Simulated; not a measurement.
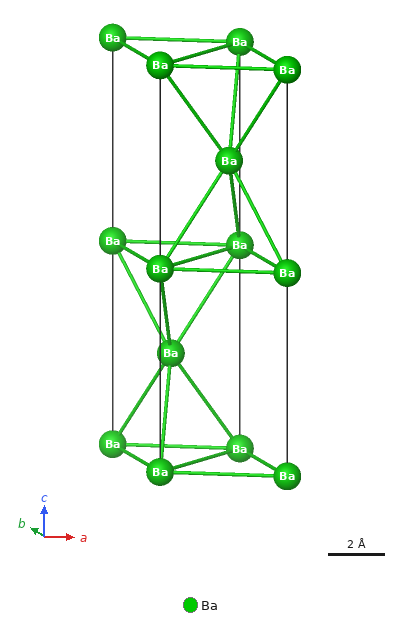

**Figure 1.** The structure as given in the input (ball-and-stick view of the cell of the calculation, seen slightly off an axis). Near neighbours in the crystal (not all of them lie inside the picture): Ba has 12 Ba at 4.65 to 4.66 Å.

## Run report: Ba, single-point calculation

- system: Ba (P6₃/mmc, 4 atoms in the cell)
- method: DFT PBE, scalar-relativistic, plane waves, PAW, no spin polarisation

The structure was made by swapping elements on the sites of another compound; it need not be a known phase. It belongs to a series of runs on one base structure; here: Ca replaced by Ba, lengths x 1.133, a random strain, with a shift of the atoms where the space group lets them move.

**What the program printed**
```
Engine: dft, aarch64-unknown-linux-gnu
Pseudopotentials: kind: paw
Pseudopotential: Ba, paw, valence charge 10, recommended cutoff 420 eV (normal), Ba.paw
Functional definition: PBE
  parameter kappa = 0.804
  parameter beta = 0.06672455060314922
  exchange = pbe_x(kappa = kappa, mu = beta*pi^2/3)
  correlation = pbe_c(beta = beta)
Crystal: 4 atoms, lattice volume = 285.187 Å³
Basis set: ecut = 420 eV, 5589 PW (Γ), exchange–correlation on 64×64×216 points (8 copies of the dense FFT grid, shifted against one another)
Bands: 24, of which v1, the nominal top of the filled ones, is band 20 counted from 1 (19 counted from 0)
Symmetry: 24 space group operations
Space group: P63/mmc (ITA 194), of the structure as read, at distance tolerance 6.6e-5 Å
k-points: 14 of 72
Non-local potential: Ba, projectors of the file, l = 0: 3, l = 1: 2, l = 2: 2, l = 3: 2
PAW form: soft (Blöchl's): semilocal exchange-correlation on the pseudo side does not see the compensation charge
PAW one-centre angular grid: Ba, 194 points (default); XC on 64 Gauss nodes
Initial density: superposition of atomic densities (neutral atoms: chi_scale 0, normalization atom), corrected by the library's trained network
Initial wavefunctions: pseudopotential atomic-orbital guess
Functional: x = pbe(κ = 0.804, μ = 0.2195149727645171), c = pbe(β = 0.06672455060314922)
SCF iter   1: F=—  HF=-23798.004824 eV  |F-HF|=—  |Δ(HF+E_count)|=         —  Δρ=1.09e-3  dr2=6.57e-3  ethr=1.77e-3  ⟨swp⟩=8.4  Hψ=3941  notcnv=0
automatic band count: the SCF goes on with 28 bands, as 24 were too few: the levels above may hold too much charge
preconditioner: auto → Kerker (q_TF=auto, 1.967 Å⁻¹)  [metal: Δε(μ)=0.005 eV  Ē_g=1.623 eV  σ=0.100 eV  W_gap=0.03  n_scr=38 (ndim 8)  ℏωp=6.2 eV  f_vac=0.000  D(μ)=11.58/eV (n_scr^D=84)]
SCF iter   2: F=—  HF=-23798.006616 eV  |F-HF|=—  |Δ(HF+E_count)|=   1.79e-3  Δρ=6.61e-4  dr2=2.30e-3  ethr=1.64e-5  ⟨swp⟩=2.1  Hψ=749  notcnv=0
SCF iter   3: F=—  HF=-23798.006416 eV  |F-HF|=—  |Δ(HF+E_count)|=   1.99e-4  Δρ=2.00e-4  dr2=3.05e-4  ethr=5.76e-6  ⟨swp⟩=1.0  Hψ=374  notcnv=0
SCF iter   4: F=—  HF=-23798.006379 eV  |F-HF|=—  |Δ(HF+E_count)|=   3.71e-5  Δρ=1.09e-4  dr2=6.02e-5  ethr=7.63e-7  ⟨swp⟩=1.1  Hψ=379  notcnv=0
SCF iter   5: F=—  HF=-23798.006499 eV  |F-HF|=—  |Δ(HF+E_count)|=   1.20e-4  Δρ=1.17e-5  dr2=6.14e-7  ethr=1.50e-7  ⟨swp⟩=2.9  Hψ=676  notcnv=0
SCF iter   6: F=—  HF=-23798.006499 eV  |F-HF|=—  |Δ(HF+E_count)|=   1.78e-7  Δρ=5.04e-6  dr2=1.15e-7  ethr=2.50e-10  ⟨swp⟩=10.6  Hψ=2291  notcnv=0
SCF iter   7: F=-23798.006499 eV  HF=-23798.006499 eV  |F-HF|=3.64e-10  |Δ(HF+E_count)|=   3.77e-8  Δρ=1.48e-6  dr2=1.30e-8  ethr=2.50e-10  ⟨swp⟩=4.1  Hψ=1097  notcnv=0
SCF 1 converged in 7 iterations: F = -23798.006499 eV  dr2 = 1.30e-8
  greatest PAW one-centre occupation: 0.959 electrons in one spin orbital (limit 2), on the Ba atom at site 3 (counted from 0), in its partial waves of l = 0
SCF converged after 7 iterations
Free energy (F): -23798.006499 eV
Harris-Foulkes:  -23798.006499 eV  (|F-HF|=3.64e-10)
Internal energy: -23797.949806 eV  (E = F + TS)
E sigma→0 (E₀):  -23797.978153 eV
Entropy (-TS):   -0.056693 eV (-14.173 meV/atom)
Fermi energy:    5.049152 eV
--- Per-component energies (eV) ---
  E_band       = -381.002761
  E_kinetic    = 662.218709
  E_local      = -1633.158373  (includes V_loc(G=0)·N_el)
  E_nonlocal   = 227.787169
  E_hartree    = 518.317976
  E_xc         = -664.098163
  E_vxc        = -531.614395  (∫ρ·V_xc dr)
  E_paw        = -20903.061202  (= ΣΔE_a)
  E_vpaw       = -142.872925  (= ΣTr[D̂ρ^β])
  E_aug_tail   = -0.000007  (compensation charges beyond the density's cutoff)
  E_ewald      = -2005.955915
  E_smearing   = -0.056693  (= −TS)
  E_closure    = -0.000000  (closes the sum)
  Σ components = -23798.006499   (vs F -23798.006499, Δ=0.00e0)
--- Forces (eV/Å), atoms counted from 1 ---
  atom   1  Ba     0.00000000     0.00000000    -0.00000000
  atom   2  Ba    -0.00000000     0.00000000     0.00000000
  atom   3  Ba     0.00000000     0.00000000     0.00000000
  atom   4  Ba     0.00000000     0.00000000     0.00000000
  max |Σ_I F_I| component: 8.67e-19 eV/Å
--- Stress (GPa, compression-positive) ---
       -0.755315       0.000000       0.000000
       -0.000000      -0.755315       0.000000
        0.000000       0.000000      -0.756101
  P = ⅓ Tr σ = -0.7556 GPa (-7.556 kbar)
--- Band table (eV; the first three rows and the last of 14) ---
  k-point 0: bands = ["-24.1089", "-24.1007", "-24.0927", "-24.0844", "-9.4259", "-9.2803", "-9.2724", "-9.1611", "-9.1611", "-9.1434", "-9.1434", "-9.1361", "-9.1361", "-9.1187", "-9.1182", "-9.1182", "2.2877", "3.1461", "3.1483", "4.0923", "5.7498", "5.8959", "5.9286", "6.5295", "6.5295", "6.5834", "6.5834", "6.6466"]
  k-point 1: bands = ["-24.1058", "-24.1058", "-24.0876", "-24.0876", "-9.3829", "-9.3829", "-9.1657", "-9.1657", "-9.1550", "-9.1550", "-9.1550", "-9.1550", "-9.1243", "-9.1243", "-9.1243", "-9.1243", "2.5256", "2.5256", "3.8274", "3.8274", "5.6946", "5.6946", "6.3756", "6.3756", "6.6015", "6.6015", "6.6015", "6.6015"]
  k-point 2: bands = ["-24.1040", "-24.0970", "-24.0890", "-24.0820", "-9.4002", "-9.2910", "-9.2868", "-9.2166", "-9.1874", "-9.1791", "-9.1754", "-9.1713", "-9.1571", "-9.1499", "-9.1288", "-9.1276", "2.6541", "3.4657", "3.4675", "4.4584", "5.4743", "5.6892", "5.8473", "6.0427", "6.1930", "6.2153", "6.7203", "6.7961"]
  k-point 13: bands = ["-24.0840", "-24.0840", "-24.0760", "-24.0760", "-9.3517", "-9.3517", "-9.3406", "-9.3406", "-9.2964", "-9.2964", "-9.2899", "-9.2899", "-9.1969", "-9.1969", "-9.1968", "-9.1968", "5.0274", "5.0274", "5.0363", "5.0363", "5.0968", "5.0968", "5.1642", "5.1642", "5.8287", "5.8287", "5.8358", "5.8358"]
```

The run was set up as follows.

**Input**
```yaml
crystal:
  lattice:
    - [4.6611060256, 0.0, 0.0]
    - [-2.3305530127, 4.0366362279, 0.0]
    - [0.0, 0.0, 15.1572724208]
  atoms:
    - { symbol: Ba, position: [0.0, 0.0, 0.0] }
    - { symbol: Ba, position: [0.33333333, 0.66666667, 0.25] }
    - { symbol: Ba, position: [0.0, 0.0, 0.5] }
    - { symbol: Ba, position: [0.66666667, 0.33333333, 0.75] }
basis:
  ecutwfc: 420
kpoints:
  mp_grid: { grid: [6, 6, 2] }
hamiltonian:
  xc: pbe
scf:
  occupations: { method: gaussian, width: 0.1 }
output:
  forces: true
  stress: true
  eigenvalues: true
```

Run as:
```bash
dft run input.yaml --threads 1 --pin off --max-ram 1331MiB --backend cpu --events-out ev --progress --plain --runs-dir out
```

**Results in brief**

| quantity | value |
| --- | --- |
| outcome | converged |
| space group (tolerance 0.01 Å) | P6₃/mmc (194) |
| electrons treated | 40 |
| free energy | −23798.0065 eV |
| Fermi energy | 5.049 eV |
| gap on the k-point mesh | none (metallic) |
| pressure | −0.76 GPa |
| largest force (length of the vector) | under 0.001 eV/Å |
| hardware | 1 thread of an Arm (aarch64) CPU, shared host |
| wall time | 7.8 s |
| peak memory | 0.53 GiB |
